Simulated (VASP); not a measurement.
**Run report: Cu2O, single-point calculation (part 7 of 9)**

Cu2O (P1, 108 atoms in the cell); Kohn-Sham DFT of a periodic cell, PBE, VASP PAW PBE potentials, recommended, no spin polarisation (VASP 6.6.1); cutoff 520 eV, 2×2×2 k-mesh, Gaussian smearing of 0.05 eV. The structure derives from an entry of the Crystallography Open Database. It belongs to a series of runs on one base structure; here: supercell [3, 3, 2], atoms moved at random by about 0.05 A.

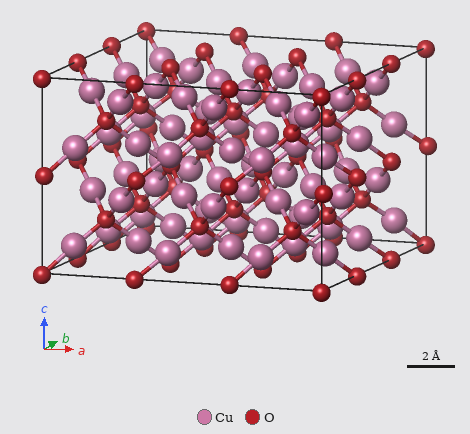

Fig. 1: The structure as given in the input (ball-and-stick view of the cell of the calculation, seen slightly off an axis).

### Parts of OUTCAR, continued
```
     59      -2.3255      2.00000
     60      -2.3181      2.00000
     61      -2.2903      2.00000
     62      -2.2604      2.00000
     63      -2.2547      2.00000
     64      -2.2360      2.00000
     65      -2.2290      2.00000
     66      -2.2149      2.00000
     67      -2.1920      2.00000
     68      -2.1821      2.00000
     69      -2.1728      2.00000
     70      -2.1634      2.00000
     71      -2.1522      2.00000
     72      -2.1305      2.00000
     73      -2.1218      2.00000
     74      -2.1004      2.00000
     75      -2.0635      2.00000
     76      -2.0584      2.00000
     77      -1.9938      2.00000
     78      -1.9848      2.00000
     79      -1.9722      2.00000
     80      -1.9594      2.00000
     81      -1.9426      2.00000
     82      -1.9361      2.00000
     83      -1.9264      2.00000
     84      -1.9206      2.00000
     85      -1.9108      2.00000
     86      -1.8987      2.00000
     87      -1.8723      2.00000
     88      -1.8498      2.00000
     89      -1.5396      2.00000
     90      -1.5036      2.00000
     91      -1.4903      2.00000
     92      -1.4477      2.00000
     93      -1.3724      2.00000
     94      -1.3561      2.00000
     95      -1.3505      2.00000
     96      -1.3365      2.00000
     97      -1.3291      2.00000
     98      -1.3170      2.00000
     99      -1.3047      2.00000
    100      -1.3021      2.00000
    101      -1.2946      2.00000
    102      -1.2840      2.00000
    103      -1.2717      2.00000
    104      -1.2462      2.00000
    105      -1.0844      2.00000
    106      -1.0629      2.00000
    107      -1.0259      2.00000
    108      -1.0118      2.00000
    109      -0.9999      2.00000
    110      -0.9747      2.00000
    111      -0.9628      2.00000
    112      -0.9526      2.00000
    113      -0.9520      2.00000
    114      -0.9348      2.00000
    115      -0.9314      2.00000
    116      -0.9254      2.00000
    117      -0.9154      2.00000
    118      -0.9082      2.00000
    119      -0.9011      2.00000
    120      -0.8919      2.00000
    121      -0.8877      2.00000
    122      -0.8762      2.00000
    123      -0.8625      2.00000
    124      -0.8584      2.00000
    125      -0.8345      2.00000
    126      -0.8248      2.00000
    127      -0.8059      2.00000
    128      -0.7795      2.00000
    129      -0.7354      2.00000
    130      -0.7173      2.00000
    131      -0.7123      2.00000
    132      -0.7019      2.00000
    133      -0.6921      2.00000
    134      -0.6763      2.00000
    135      -0.6747      2.00000
    136      -0.6651      2.00000
    137      -0.6390      2.00000
    138      -0.6153      2.00000
    139      -0.5986      2.00000
    140      -0.5514      2.00000
    141      -0.4565      2.00000
    142      -0.4325      2.00000
    143      -0.4106      2.00000
    144      -0.3754      2.00000
    145       0.6410      2.00000
    146       0.6650      2.00000
    147       0.6761      2.00000
    148       0.7162      2.00000
    149       1.0803      2.00000
    150       1.0861      2.00000
    151       1.0932      2.00000
    152       1.1040      2.00000
    153       1.1157      2.00000
    154       1.1205      2.00000
    155       1.1523      2.00000
    156       1.1539      2.00000
    157       1.4865      2.00000
    158       1.4966      2.00000
    159       1.5014      2.00000
    160       1.5117      2.00000
    161       1.5236      2.00000
    162       1.5275      2.00000
    163       1.5411      2.00000
    164       1.5565      2.00000
    165       1.6277      2.00000
    166       1.6412      2.00000
    167       1.6521      2.00000
    168       1.6627      2.00000
    169       1.7798      2.00000
    170       1.7819      2.00000
    171       1.7913      2.00000
    172       1.7981      2.00000
    173       1.8475      2.00000
    174       1.8510      2.00000
    175       1.8562      2.00000
    176       1.8590      2.00000
    177       1.8654      2.00000
    178       1.8692      2.00000
    179       1.8780      2.00000
    180       1.8820      2.00000
    181       1.8848      2.00000
    182       1.8895      2.00000
    183       1.8916      2.00000
    184       1.9033      2.00000
    185       1.9104      2.00000
    186       1.9117      2.00000
    187       1.9155      2.00000
    188       1.9227      2.00000
    189       1.9252      2.00000
    190       1.9276      2.00000
    191       1.9325      2.00000
    192       1.9343      2.00000
    193       1.9355      2.00000
    194       1.9431      2.00000
    195       1.9531      2.00000
    196       1.9587      2.00000
    197       2.0571      2.00000
    198       2.0739      2.00000
    199       2.0982      2.00000
    200       2.1115      2.00000
    201       2.1182      2.00000
    202       2.1266      2.00000
    203       2.1343      2.00000
    204       2.1554      2.00000
    205       2.1673      2.00000
    206       2.1722      2.00000
    207       2.1979      2.00000
    208       2.2181      2.00000
    209       2.2561      2.00000
    210       2.2583      2.00000
    211       2.2682      2.00000
    212       2.2764      2.00000
    213       2.2790      2.00000
    214       2.2828      2.00000
    215       2.2857      2.00000
    216       2.2911      2.00000
    217       2.2944      2.00000
    218       2.2971      2.00000
    219       2.3046      2.00000
    220       2.3138      2.00000
    221       2.3176      2.00000
    222       2.3241      2.00000
    223       2.3382      2.00000
    224       2.3410      2.00000
    225       2.3530      2.00000
    226       2.3546      2.00000
    227       2.3593      2.00000
    228       2.3665      2.00000
    229       2.3696      2.00000
    230       2.3769      2.00000
    231       2.3775      2.00000
    232       2.3819      2.00000
    233       2.3844      2.00000
    234       2.3895      2.00000
    235       2.3924      2.00000
    236       2.3944      2.00000
    237       2.3971      2.00000
    238       2.4011      2.00000
    239       2.4092      2.00000
    240       2.4127      2.00000
    241       2.4155      2.00000
    242       2.4201      2.00000
    243       2.4208      2.00000
    244       2.4230      2.00000
    245       2.4261      2.00000
    246       2.4308      2.00000
    247       2.4317      2.00000
    248       2.4351      2.00000
    249       2.4386      2.00000
    250       2.4391      2.00000
    251       2.4440      2.00000
    252       2.4462      2.00000
    253       2.4508      2.00000
    254       2.4520      2.00000
    255       2.4552      2.00000
    256       2.4579      2.00000
    257       2.4592      2.00000
    258       2.4654      2.00000
    259       2.4683      2.00000
    260       2.4719      2.00000
    261       2.4743      2.00000
    262       2.4771      2.00000
    263       2.4776      2.00000
    264       2.4867      2.00000
    265       2.4903      2.00000
    266       2.4950      2.00000
    267       2.5004      2.00000
    268       2.5057      2.00000
    269       2.5076      2.00000
    270       2.5098      2.00000
    271       2.5110      2.00000
    272       2.5164      2.00000
    273       2.5184      2.00000
    274       2.5199      2.00000
    275       2.5236      2.00000
    276       2.5277      2.00000
    277       2.5751      2.00000
    278       2.5785      2.00000
    279       2.5822      2.00000
    280       2.5867      2.00000
    281       2.5868      2.00000
    282       2.5887      2.00000
    283       2.5919      2.00000
    284       2.5934      2.00000
    285       2.5986      2.00000
    286       2.6015      2.00000
    287       2.6052      2.00000
    288       2.6092      2.00000
    289       2.6149      2.00000
    290       2.6193      2.00000
    291       2.6225      2.00000
    292       2.6238      2.00000
    293       2.6542      2.00000
    294       2.6614      2.00000
    295       2.6628      2.00000
    296       2.6660      2.00000
    297       2.6706      2.00000
    298       2.6740      2.00000
    299       2.6780      2.00000
    300       2.6798      2.00000
    301       2.6812      2.00000
    302       2.6853      2.00000
    303       2.6886      2.00000
    304       2.6909      2.00000
    305       2.6942      2.00000
    306       2.6961      2.00000
    307       2.6980      2.00000
    308       2.7041      2.00000
    309       2.7087      2.00000
    310       2.7114      2.00000
    311       2.7211      2.00000
    312       2.7224      2.00000
    313       2.7342      2.00000
    314       2.7390      2.00000
    315       2.7424      2.00000
    316       2.7451      2.00000
    317       2.7490      2.00000
    318       2.7527      2.00000
    319       2.7534      2.00000
    320       2.7585      2.00000
    321       2.7609      2.00000
    322       2.7647      2.00000
    323       2.7708      2.00000
    324       2.7762      2.00000
    325       2.7776      2.00000
    326       2.7790      2.00000
    327       2.7812      2.00000
    328       2.7848      2.00000
    329       2.7878      2.00000
    330       2.7896      2.00000
    331       2.7965      2.00000
    332       2.7993      2.00000
    333       2.8390      2.00000
    334       2.8400      2.00000
    335       2.8476      2.00000
    336       2.8518      2.00000
    337       2.8673      2.00000
    338       2.8783      2.00000
    339       2.8804      2.00000
    340       2.8826      2.00000
    341       2.8878      2.00000
    342       2.8920      2.00000
    343       2.8924      2.00000
    344       2.8955      2.00000
    345       2.8979      2.00000
    346       2.8985      2.00000
    347       2.9073      2.00000
    348       2.9142      2.00000
    349       2.9269      2.00000
    350       2.9302      2.00000
    351       2.9331      2.00000
    352       2.9359      2.00000
    353       2.9400      2.00000
    354       2.9438      2.00000
    355       2.9467      2.00000
    356       2.9500      2.00000
    357       2.9523      2.00000
    358       2.9542      2.00000
    359       2.9568      2.00000
    360       2.9604      2.00000
    361       2.9621      2.00000
    362       2.9647      2.00000
    363       2.9650      2.00000
    364       2.9700      2.00000
    365       2.9813      2.00000
    366       2.9832      2.00000
    367       2.9855      2.00000
    368       2.9901      2.00000
    369       2.9921      2.00000
    370       2.9956      2.00000
    371       2.9966      2.00000
    372       2.9978      2.00000
    373       3.0001      2.00000
    374       3.0014      2.00000
    375       3.0057      2.00000
    376       3.0066      2.00000
    377       3.0080      2.00000
    378       3.0103      2.00000
    379       3.0113      2.00000
    380       3.0145      2.00000
    381       3.0164      2.00000
    382       3.0181      2.00000
    383       3.0189      2.00000
    384       3.0221      2.00000
    385       3.0239      2.00000
    386       3.0261      2.00000
    387       3.0282      2.00000
    388       3.0297      2.00000
    389       3.0324      2.00000
    390       3.0357      2.00000
    391       3.0391      2.00000
    392       3.0452      2.00000
    393       3.0486      2.00000
    394       3.0518      2.00000
    395       3.0565      2.00000
    396       3.0586      2.00000
    397       3.0671      2.00000
    398       3.0702      2.00000
    399       3.0773      2.00000
    400       3.0793      2.00000
    401       3.0826      2.00000
    402       3.0869      2.00000
    403       3.0910      2.00000
    404       3.0999      2.00000
    405       3.1029      2.00000
    406       3.1117      2.00000
    407       3.1166      2.00000
    408       3.1226      2.00000
    409       3.1285      2.00000
    410       3.1332      2.00000
    411       3.1406      2.00000
    412       3.1486      2.00000
    413       3.1590      2.00000
    414       3.1710      2.00000
    415       3.1727      2.00000
    416       3.1836      2.00000
    417       3.1865      2.00000
    418       3.1898      2.00000
    419       3.1945      2.00000
    420       3.1973      2.00000
    421       3.2061      2.00000
    422       3.2075      2.00000
    423       3.2130      2.00000
    424       3.2203      2.00000
    425       3.2244      2.00000
    426       3.2330      2.00000
    427       3.2363      2.00000
    428       3.2450      2.00000
    429       3.2455      2.00000
    430       3.2505      2.00000
    431       3.2605      2.00000
    432       3.2621      2.00000
    433       3.2670      2.00000
    434       3.2735      2.00000
    435       3.2833      2.00000
    436       3.2948      2.00000
    437       3.3256      2.00000
    438       3.3420      2.00000
    439       3.3499      2.00000
    440       3.3600      2.00000
    441       3.3818      2.00000
    442       3.3903      2.00000
    443       3.4090      2.00000
    444       3.4224      2.00000
    445       3.5038      2.00000
    446       3.5329      2.00000
    447       3.5442      2.00000
    448       3.5615      2.00000
    449       3.5668      2.00000
    450       3.5712      2.00000
    451       3.5756      2.00000
    452       3.5873      2.00000
    453       3.6056      2.00000
    454       3.6234      2.00000
    455       3.6346      2.00000
    456       3.6420      2.00000
    457       3.6455      2.00000
    458       3.6540      2.00000
    459       3.6579      2.00000
    460       3.6604      2.00000
    461       3.6644      2.00000
    462       3.6711      2.00000
    463       3.6839      2.00000
    464       3.6971      2.00000
    465       3.7414      2.00000
    466       3.7531      2.00000
    467       3.7685      2.00000
    468       3.7775      2.00000
    469       3.9877      2.00000
    470       3.9908      2.00000
    471       4.0075      2.00000
    472       4.0185      2.00000
    473       4.0951      2.00000
    474       4.1023      2.00000
    475       4.1116      2.00000
    476       4.1188      2.00000
    477       4.1195      2.00000
    478       4.1235      2.00000
    479       4.1259      2.00000
    480       4.1286      2.00000
    481       4.1786      2.00000
    482       4.1830      2.00000
    483       4.1922      2.00000
    484       4.2041      2.00000
    485       4.2230      2.00000
    486       4.2310      2.00000
    487       4.2425      2.00000
    488       4.2494      2.00000
    489       4.2735      2.00000
    490       4.2797      2.00000
    491       4.2911      2.00000
    492       4.2988      2.00000
    493       4.3113      2.00000
    494       4.3149      2.00000
    495       4.3175      2.00000
    496       4.3219      2.00000
    497       4.3267      2.00000
    498       4.3342      2.00000
    499       4.3411      2.00000
    500       4.3523      2.00000
    501       4.5464      2.00000
    502       4.5636      2.00000
    503       4.5722      2.00000
    504       4.5907      2.00000
    505       5.9978      0.00000
    506       6.0148      0.00000
    507       6.0279      0.00000
    508       6.0538      0.00000
    509       6.6051      0.00000
    510       6.6298      0.00000
    511       6.6426      0.00000
    512       6.6600      0.00000
    513       6.6697      0.00000
    514       6.6757      0.00000
    515       6.6927      0.00000
    516       6.7162      0.00000

 k-point     8 :       0.5000    0.5000    0.5000
  band No.  band energies     occupation
      1     -15.3407      2.00000
      2     -15.3094      2.00000
      3     -15.2844      2.00000
      4     -15.2616      2.00000
      5     -15.2449      2.00000
      6     -15.2374      2.00000
      7     -15.2123      2.00000
      8     -15.1885      2.00000
      9     -15.1795      2.00000
     10     -15.1509      2.00000
     11     -15.1385      2.00000
     12     -15.1253      2.00000
     13     -15.1169      2.00000
     14     -15.1131      2.00000
     15     -15.0851      2.00000
     16     -15.0457      2.00000
     17     -15.0389      2.00000
     18     -15.0264      2.00000
     19     -14.9949      2.00000
     20     -14.9661      2.00000
     21     -14.9293      2.00000
     22     -14.9277      2.00000
     23     -14.8990      2.00000
     24     -14.8867      2.00000
     25     -14.8806      2.00000
     26     -14.8625      2.00000
     27     -14.8530      2.00000
     28     -14.8460      2.00000
     29     -14.8151      2.00000
     30     -14.8020      2.00000
     31     -14.7977      2.00000
     32     -14.7754      2.00000
     33     -14.7408      2.00000
     34     -14.7139      2.00000
     35     -14.6753      2.00000
     36     -14.6218      2.00000
     37      -2.6000      2.00000
     38      -2.5710      2.00000
     39      -2.5677      2.00000
     40      -2.5518      2.00000
     41      -2.5266      2.00000
     42      -2.5249      2.00000
     43      -2.5097      2.00000
     44      -2.4986      2.00000
     45      -2.4897      2.00000
     46      -2.4815      2.00000
     47      -2.4745      2.00000
     48      -2.4699      2.00000
     49      -2.4552      2.00000
     50      -2.4409      2.00000
     51      -2.4321      2.00000
     52      -2.4252      2.00000
     53      -2.4201      2.00000
     54      -2.4130      2.00000
     55      -2.4025      2.00000
     56      -2.3807      2.00000
     57      -2.3760      2.00000
     58      -2.3486      2.00000
     59      -2.3292      2.00000
     60      -2.3193      2.00000
     61      -2.3055      2.00000
     62      -2.2999      2.00000
     63      -2.2805      2.00000
     64      -2.2711      2.00000
     65      -2.2651      2.00000
     66      -2.2466      2.00000
     67      -2.2423      2.00000
     68      -2.2293      2.00000
     69      -2.2139      2.00000
     70      -2.2084      2.00000
     71      -2.1739      2.00000
     72      -2.1690      2.00000
     73      -2.0846      2.00000
     74      -2.0374      2.00000
     75      -2.0174      2.00000
     76      -1.9942      2.00000
     77      -1.9691      2.00000
     78      -1.9485      2.00000
     79      -1.9424      2.00000
     80      -1.9229      2.00000
     81      -1.8938      2.00000
     82      -1.8643      2.00000
     83      -1.8481      2.00000
     84      -1.8148      2.00000
     85      -1.7919      2.00000
     86      -1.7732      2.00000
     87      -1.7626      2.00000
     88      -1.7576      2.00000
     89      -1.7228      2.00000
     90      -1.7164      2.00000
     91      -1.5184      2.00000
     92      -1.5118      2.00000
     93      -1.4926      2.00000
     94      -1.4901      2.00000
     95      -1.4748      2.00000
     96      -1.4636      2.00000
     97      -1.4582      2.00000
     98      -1.4479      2.00000
     99      -1.1927      2.00000
    100      -1.1738      2.00000
    101      -1.1553      2.00000
    102      -1.1479      2.00000
    103      -1.1296      2.00000
    104      -1.1232      2.00000
    105      -1.1013      2.00000
    106      -1.0812      2.00000
    107      -1.0804      2.00000
    108      -1.0599      2.00000
    109      -1.0356      2.00000
    110      -1.0223      2.00000
    111      -1.0093      2.00000
    112      -1.0024      2.00000
    113      -0.9828      2.00000
    114      -0.9593      2.00000
    115      -0.9474      2.00000
    116      -0.9360      2.00000
    117      -0.9276      2.00000
    118      -0.9265      2.00000
```

The PBE single point behind this (108 atoms in its input) took 7.1 min on one NVIDIA H100 GPU, with one MPI rank of AMD EPYC 7R13 (Zen 3). Command: `mpirun -np 1 vasp_std > vasp.out`. The host was shared with other jobs, which can slow a run.
